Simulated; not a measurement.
## Geometry relaxation, with input and output: HgSe (part 1 of 2)

HgSe (6 atoms in the cell), computed with DFT, r2SCAN+rVV10, plane waves, PAW, no spin polarisation.

The structure derives from a Materials Project entry. The geometry comes from this level: pbe-d3bj.

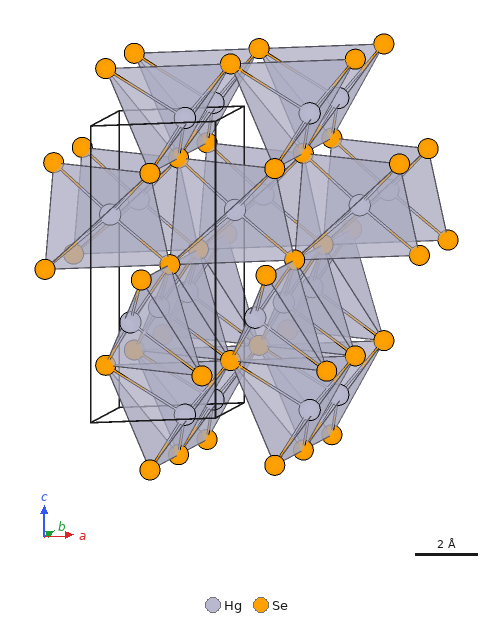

Figure 1. The structure as given in the input (polyhedral view of the reduced cell, repeated 2 × 2 × 1, seen slightly off an axis; polyhedra are completed across the faces of the cell). An atom can appear more than once, as a periodic image.

### The input
```yaml
crystal:
  lattice:
    - [3.7081760461, -2.1409822198, 0.001280967]
    - [3.7081760461, 2.1409822198, 0.001280967]
    - [-0.0036752847, 0.0, 9.7852065421]
  atoms:
    - { symbol: Hg, position: [0.3183129383, 0.6816870617, 0.0] }
    - { symbol: Hg, position: [-0.0001701112, 0.3186319204, 0.6666678638] }
    - { symbol: Hg, position: [0.6813680796, 1.0001701112, 0.3333321362] }
    - { symbol: Se, position: [0.4745896716, 0.5254103284, 0.5] }
    - { symbol: Se, position: [0.9998184804, 0.4749345487, 0.1666642398] }
    - { symbol: Se, position: [0.5250654513, 0.0001815196, 0.8333357602] }
kpoints:
  mp_grid: { grid: [6, 6, 2] }
hamiltonian:
  xc: r2scan
  dispersion: rvv10
scf:
  occupations: { method: fermi_dirac, width: 0.02 }
relax:
  f_tol: 0.005
  cell: {}
```

Hardware: 4 threads of Intel Xeon (Granite Rapids), 32 GiB of memory available, shared host.

Run as:
```bash
dft run input.yaml --threads 4 --pin off --max-ram 5529MiB --backend cpu --events-out ev --progress --plain --runs-dir out
```

### What the program printed
```
Engine: dft, x86_64-unknown-linux-gnu
Pseudopotentials: kind: paw
Pseudopotential: Hg, paw, valence charge 20, recommended cutoff 500 eV (meta_gga), Hg.paw
Pseudopotential: Se, paw, valence charge 16, recommended cutoff 500 eV (meta_gga), Se.paw
Functional definition: r2SCAN+rVV10
  parameter k0 = 0.174
  parameter k1 = 0.065
  parameter a1 = 4.9479
  exchange = r2scan_x(k0 = k0, k1 = k1, a1 = a1)
  correlation = r2scan_c + rvv10(11.95, 0.0093)
Crystal: 6 atoms, lattice volume = 155.372 Å³
Basis set: ecut = 500 eV, 3989 PW (Γ), exchange–correlation on 144×144×320 points (64 copies of the dense FFT grid, shifted against one another)
Bands: 65, of which v1, the nominal top of the filled ones, is band 54 counted from 1 (53 counted from 0)
Symmetry: 2 space group operations
Space group: C2 (ITA 5), of the structure as read, at distance tolerance 5.4e-5 Å
k-points: 26 of 72 (time reversal used)
Non-local potential: Hg, projectors of the file, l = 0: 3, l = 1: 2, l = 2: 2, l = 3: 1
Non-local potential: Se, projectors of the file, l = 0: 2, l = 1: 2, l = 2: 3, l = 3: 1
PAW form: soft (Blöchl's): semilocal exchange-correlation on the pseudo side does not see the compensation charge
rVV10 density: all electrons in the spheres
PAW frozen core: Hg, regenerated for the run's functional (the file was generated under x = pbe(κ = 0.804, μ = 0.2195149727645171), c = pbe(β = 0.06672455060314922))
PAW frozen core: Se, regenerated for the run's functional (the file was generated under x = pbe(κ = 0.804, μ = 0.2195149727645171), c = pbe(β = 0.06672455060314922))
PAW one-centre angular grid: Hg, 590 points (default); XC on 160 Gauss nodes
PAW one-centre angular grid: Se, 590 points (default); XC on 160 Gauss nodes
Initial density: superposition of atomic densities (neutral atoms: chi_scale 0, normalization atom), corrected by the library's trained network
Initial wavefunctions: pseudopotential atomic-orbital guess
Functional: x = r2scan, c = r2scan + rvv10(b = 11.95, C = 0.0093); τ floored in thin density (d = 2e-4 eV/Å³)
SCF iter   1: F=—  HF=-57905.840580 eV  |F-HF|=—  |Δ(HF+E_count)|=         —  Δρ=7.17e-3  dr2=4.87e-2  dr2_τ=6.32e-2  ethr=1.77e-3  ⟨swp⟩=6.1  Hψ=5933  notcnv=0  defer=6
preconditioner: auto → Resta (q_TF=auto, 2.568 Å⁻¹)  ε∞=4.6  [insulator: Δε(μ)=0.844 eV  Ē_g=11.540 eV  σ=0.020 eV  W_gap=1.00  n_scr=48 (ndim 8)  ℏωp=21.9 eV  f_vac=0.064  D(μ)=0.00/eV (n_scr^D=0)  ε∞_Penn≈4.6]
SCF iter   2: F=—  HF=-57905.858517 eV  |F-HF|=—  |Δ(HF+E_count)|=   1.79e-2  Δρ=3.55e-3  dr2=9.40e-3  dr2_τ=2.30e-3  ethr=4.51e-5  ⟨swp⟩=2.1  Hψ=2799  notcnv=0  defer=141
SCF iter   3: F=—  HF=-57905.861898 eV  |F-HF|=—  |Δ(HF+E_count)|=   3.38e-3  Δρ=1.10e-3  dr2=1.24e-3  dr2_τ=7.61e-5  ethr=8.71e-6  ⟨swp⟩=2.0  Hψ=2261  notcnv=0  defer=89
automatic band count: iteration 3 solves 63 bands in place of 65: the levels show a gap, and the empty bands left out lie too high to hold charge; the band table lists the bands solved (type scf.n_extra_bands for more)
SCF iter   4: F=—  HF=-57905.862242 eV  |F-HF|=—  |Δ(HF+E_count)|=   3.44e-4  Δρ=2.30e-4  dr2=5.41e-5  dr2_τ=2.05e-5  ethr=1.15e-6  ⟨swp⟩=2.0  Hψ=2707  notcnv=0  defer=89
SCF iter   5: F=—  HF=-57905.862258 eV  |F-HF|=—  |Δ(HF+E_count)|=   1.64e-5  Δρ=1.07e-4  dr2=8.89e-6  dr2_τ=9.58e-7  ethr=5.01e-8  ⟨swp⟩=2.0  Hψ=2641  notcnv=0  defer=89
SCF iter   6: F=—  HF=-57905.862269 eV  |F-HF|=—  |Δ(HF+E_count)|=   1.04e-5  Δρ=1.36e-5  dr2=2.64e-7  dr2_τ=2.56e-8  ethr=8.23e-9  ⟨swp⟩=2.0  Hψ=2272  notcnv=0  defer=89
SCF iter   7: F=-57905.862269 eV  HF=-57905.862269 eV  |F-HF|=6.13e-9  |Δ(HF+E_count)|=   2.48e-7  Δρ=2.82e-6  dr2=1.25e-8  dr2_τ=4.65e-10  ethr=9.26e-11  ⟨swp⟩=4.3  Hψ=5975  notcnv=0
SCF 1 converged in 7 iterations: F = -57905.862269 eV  dr2 = 1.25e-8
  greatest PAW one-centre occupation: 1.001 electrons in one spin orbital (limit 2), on the Hg atom at site 2 (counted from 0), in its partial waves of l = 0
relax step   1: F+E_penalty+E_count = -57905.86226891 eV  Δ(F+E_penalty+E_count) = +0.000e0 eV  max|allowed force component| = 1.566e-1 eV/Å  Δτ_max = 0.0000 Å  P = -0.559 GPa  Ω = 155.372 Å³  (7 SCF iters, dr2 threshold 1.00e-7 eV, accepted)
Crystal: 6 atoms, lattice volume = 155.416 Å³
rVV10 density: all electrons in the spheres
Initial density: handed on by an earlier stage of this run
Initial wavefunctions: those handed on with the density
iter 1 solved again at ethr=1.09e-5 eV; its pass at ethr=3.10e-3 eV (dr2=1.18e-2 eV) is discarded
SCF iter   1: F=—  HF=-57905.762786 eV  |F-HF|=—  |Δ(HF+E_count)|=         —  Δρ=3.23e-3  dr2=1.20e-2  dr2_τ=2.34e-1  ethr=1.09e-5  ⟨swp⟩=2.0  Hψ=5866  notcnv=0
automatic band count: iteration 1 solves 62 bands in place of 65: the levels show a gap, and the empty bands left out lie too high to hold charge; the band table lists the bands solved (type scf.n_extra_bands for more)
preconditioner: auto → Resta (q_TF=auto, 2.568 Å⁻¹)  ε∞=5.3  [insulator: Δε(μ)=0.974 eV  Ē_g=10.562 eV  σ=0.020 eV  W_gap=1.00  n_scr=48 (ndim 8)  ℏωp=21.9 eV  f_vac=0.066  D(μ)=0.00/eV (n_scr^D=0)  ε∞_Penn≈5.3]
SCF iter   2: F=—  HF=-57905.870611 eV  |F-HF|=—  |Δ(HF+E_count)|=   1.08e-1  Δρ=1.40e-3  dr2=1.53e-3  dr2_τ=2.84e-4  ethr=1.09e-5  ⟨swp⟩=3.0  Hψ=3378  notcnv=0
SCF iter   3: F=—  HF=-57905.871096 eV  |F-HF|=—  |Δ(HF+E_count)|=   4.85e-4  Δρ=5.59e-4  dr2=2.28e-4  dr2_τ=3.29e-5  ethr=1.42e-6  ⟨swp⟩=3.0  Hψ=2898  notcnv=0
SCF iter   4: F=—  HF=-57905.871304 eV  |F-HF|=—  |Δ(HF+E_count)|=   2.08e-4  Δρ=1.13e-4  dr2=1.78e-5  dr2_τ=8.55e-7  ethr=2.11e-7  ⟨swp⟩=2.0  Hψ=2881  notcnv=0
SCF iter   5: F=—  HF=-57905.871315 eV  |F-HF|=—  |Δ(HF+E_count)|=   1.09e-5  Δρ=3.03e-5  dr2=2.03e-6  dr2_τ=2.02e-7  ethr=1.64e-8  ⟨swp⟩=2.0  Hψ=2314  notcnv=0
SCF iter   6: F=-57905.871315 eV  HF=-57905.871315 eV  |F-HF|=8.88e-8  |Δ(HF+E_count)|=   3.91e-7  Δρ=1.23e-5  dr2=3.10e-7  dr2_τ=7.42e-9  ethr=5.56e-10  ⟨swp⟩=4.5  Hψ=5288  notcnv=0
SCF 2 converged in 6 iterations: F = -57905.871315 eV  dr2 = 3.10e-7
relax step   2: F+E_penalty+E_count = -57905.87131506 eV  Δ(F+E_penalty+E_count) = -9.046e-3 eV  max|allowed force component| = 4.295e-2 eV/Å  Δτ_max = 0.0371 Å  P = +0.215 GPa  Ω = 155.416 Å³  energy of the carried Pulay correction = -9.934e-6 eV  (6 SCF iters, dr2 threshold 6.00e-7 eV, accepted)
Crystal: 6 atoms, lattice volume = 156.484 Å³
Basis set: ecut = 500 eV, 4001 PW (Γ), exchange–correlation on 144×144×320 points (64 copies of the dense FFT grid, shifted against one another)
rVV10 density: all electrons in the spheres
iter 1 solved again at ethr=6.76e-6 eV; its pass at ethr=3.10e-3 eV (dr2=7.30e-3 eV) is discarded
SCF iter   1: F=—  HF=-57905.681941 eV  |F-HF|=—  |Δ(HF+E_count)|=         —  Δρ=2.80e-3  dr2=8.25e-3  dr2_τ=4.22e-1  ethr=6.76e-6  ⟨swp⟩=2.3  Hψ=6469  notcnv=0
automatic band count: iteration 1 solves 62 bands in place of 65: the levels show a gap, and the empty bands left out lie too high to hold charge; the band table lists the bands solved (type scf.n_extra_bands for more)
preconditioner: auto → Resta (q_TF=auto, 2.565 Å⁻¹)  ε∞=5.3  [insulator: Δε(μ)=1.041 eV  Ē_g=10.547 eV  σ=0.020 eV  W_gap=1.00  n_scr=50 (ndim 8)  ℏωp=21.8 eV  f_vac=0.069  D(μ)=0.00/eV (n_scr^D=0)  ε∞_Penn≈5.3]
SCF iter   2: F=—  HF=-57905.873510 eV  |F-HF|=—  |Δ(HF+E_count)|=   1.92e-1  Δρ=1.09e-3  dr2=1.03e-3  dr2_τ=4.46e-4  ethr=6.76e-6  ⟨swp⟩=3.0  Hψ=3627  notcnv=0
SCF iter   3: F=—  HF=-57905.873783 eV  |F-HF|=—  |Δ(HF+E_count)|=   2.73e-4  Δρ=7.18e-4  dr2=4.63e-4  dr2_τ=5.98e-5  ethr=9.53e-7  ⟨swp⟩=1.0  Hψ=1612  notcnv=0
SCF iter   4: F=—  HF=-57905.873994 eV  |F-HF|=—  |Δ(HF+E_count)|=   2.11e-4  Δρ=9.82e-5  dr2=1.94e-5  dr2_τ=1.81e-6  ethr=4.29e-7  ⟨swp⟩=2.0  Hψ=2311  notcnv=0
SCF iter   5: F=—  HF=-57905.874003 eV  |F-HF|=—  |Δ(HF+E_count)|=   9.38e-6  Δρ=3.94e-5  dr2=3.26e-6  dr2_τ=1.28e-7  ethr=1.79e-8  ⟨swp⟩=2.0  Hψ=2704  notcnv=0
SCF iter   6: F=—  HF=-57905.874004 eV  |F-HF|=—  |Δ(HF+E_count)|=   1.00e-6  Δρ=1.32e-5  dr2=4.45e-7  dr2_τ=4.90e-8  ethr=3.01e-9  ⟨swp⟩=2.0  Hψ=2704  notcnv=0
SCF iter   7: F=-57905.874004 eV  HF=-57905.874004 eV  |F-HF|=1.45e-8  |Δ(HF+E_count)|=   2.33e-8  Δρ=4.95e-6  dr2=6.17e-8  dr2_τ=2.77e-9  ethr=1.18e-10  ⟨swp⟩=4.0  Hψ=5481  notcnv=0
SCF 3 converged in 7 iterations: F = -57905.874004 eV  dr2 = 6.17e-8
relax step   3: F+E_penalty+E_count = -57905.87400441 eV  Δ(F+E_penalty+E_count) = -2.689e-3 eV  max|allowed force component| = 2.117e-2 eV/Å  Δτ_max = 0.0281 Å  P = +0.036 GPa  Ω = 156.484 Å³  energy of the carried Pulay correction = -2.497e-4 eV  (7 SCF iters, dr2 threshold 1.28e-7 eV, accepted)
Crystal: 6 atoms, lattice volume = 156.773 Å³
rVV10 density: all electrons in the spheres
iter 1 solved again at ethr=4.98e-6 eV; its pass at ethr=3.10e-3 eV (dr2=5.38e-3 eV) is discarded
SCF iter   1: F=—  HF=-57905.709526 eV  |F-HF|=—  |Δ(HF+E_count)|=         —  Δρ=2.50e-3  dr2=6.32e-3  dr2_τ=3.62e-1  ethr=4.98e-6  ⟨swp⟩=2.2  Hψ=6221  notcnv=0
automatic band count: iteration 1 solves 62 bands in place of 65: the levels show a gap, and the empty bands left out lie too high to hold charge; the band table lists the bands solved (type scf.n_extra_bands for more)
preconditioner: auto → Resta (q_TF=auto, 2.564 Å⁻¹)  ε∞=5.3  [insulator: Δε(μ)=1.106 eV  Ē_g=10.549 eV  σ=0.020 eV  W_gap=1.00  n_scr=48 (ndim 8)  ℏωp=21.8 eV  f_vac=0.070  D(μ)=0.00/eV (n_scr^D=0)  ε∞_Penn≈5.3]
SCF iter   2: F=—  HF=-57905.874110 eV  |F-HF|=—  |Δ(HF+E_count)|=   1.65e-1  Δρ=9.61e-4  dr2=7.88e-4  dr2_τ=3.60e-4  ethr=4.98e-6  ⟨swp⟩=3.0  Hψ=3627  notcnv=0
SCF iter   3: F=—  HF=-57905.874348 eV  |F-HF|=—  |Δ(HF+E_count)|=   2.38e-4  Δρ=6.42e-4  dr2=3.69e-4  dr2_τ=5.00e-5  ethr=7.30e-7  ⟨swp⟩=1.0  Hψ=1612  notcnv=0
SCF iter   4: F=—  HF=-57905.874519 eV  |F-HF|=—  |Δ(HF+E_count)|=   1.71e-4  Δρ=7.87e-5  dr2=1.20e-5  dr2_τ=1.10e-6  ethr=3.42e-7  ⟨swp⟩=2.8  Hψ=2413  notcnv=0
SCF iter   5: F=—  HF=-57905.874530 eV  |F-HF|=—  |Δ(HF+E_count)|=   1.02e-5  Δρ=2.92e-5  dr2=1.73e-6  dr2_τ=1.01e-7  ethr=1.11e-8  ⟨swp⟩=2.8  Hψ=2789  notcnv=0
SCF iter   6: F=—  HF=-57905.874530 eV  |F-HF|=—  |Δ(HF+E_count)|=   7.05e-7  Δρ=8.75e-6  dr2=2.12e-7  dr2_τ=2.02e-8  ethr=1.60e-9  ⟨swp⟩=2.0  Hψ=2704  notcnv=0
SCF iter   7: F=—  HF=-57905.874530 eV  |F-HF|=—  |Δ(HF+E_count)|=   6.10e-8  Δρ=3.81e-6  dr2=3.97e-8  dr2_τ=1.98e-9  ethr=2.59e-11  ⟨swp⟩=4.8  Hψ=5947  notcnv=0
SCF iter   8: F=-57905.874530 eV  HF=-57905.874530 eV  |F-HF|=1.31e-10  |Δ(HF+E_count)|=  4.22e-10  Δρ=9.44e-7  dr2=1.31e-9  dr2_τ=9.93e-11  ethr=2.59e-11  ⟨swp⟩=4.0  Hψ=5225  notcnv=0
SCF 4 converged in 8 iterations: F = -57905.874530 eV  dr2 = 1.31e-9
relax step   4: F+E_penalty+E_count = -57905.87453017 eV  Δ(F+E_penalty+E_count) = -5.258e-4 eV  max|allowed force component| = 7.491e-3 eV/Å  Δτ_max = 0.0262 Å  P = +0.068 GPa  Ω = 156.773 Å³  energy of the carried Pulay correction = -3.144e-4 eV  (8 SCF iters, dr2 threshold 2.80e-8 eV, accepted)
Crystal: 6 atoms, lattice volume = 157.004 Å³
Basis set: ecut = 500 eV, 4025 PW (Γ), exchange–correlation on 144×144×320 points (64 copies of the dense FFT grid, shifted against one another)
rVV10 density: all electrons in the spheres
iter 1 solved again at ethr=1.01e-7 eV; its pass at ethr=3.10e-3 eV (dr2=1.09e-4 eV) is discarded
```

The r2SCAN+rVV10 relaxation behind this (6 atoms in its input) took 58 s of wall time on 4 threads of Intel Xeon 6975P-C (Granite Rapids). The machine was shared, so the time is rough. The program was a development build.
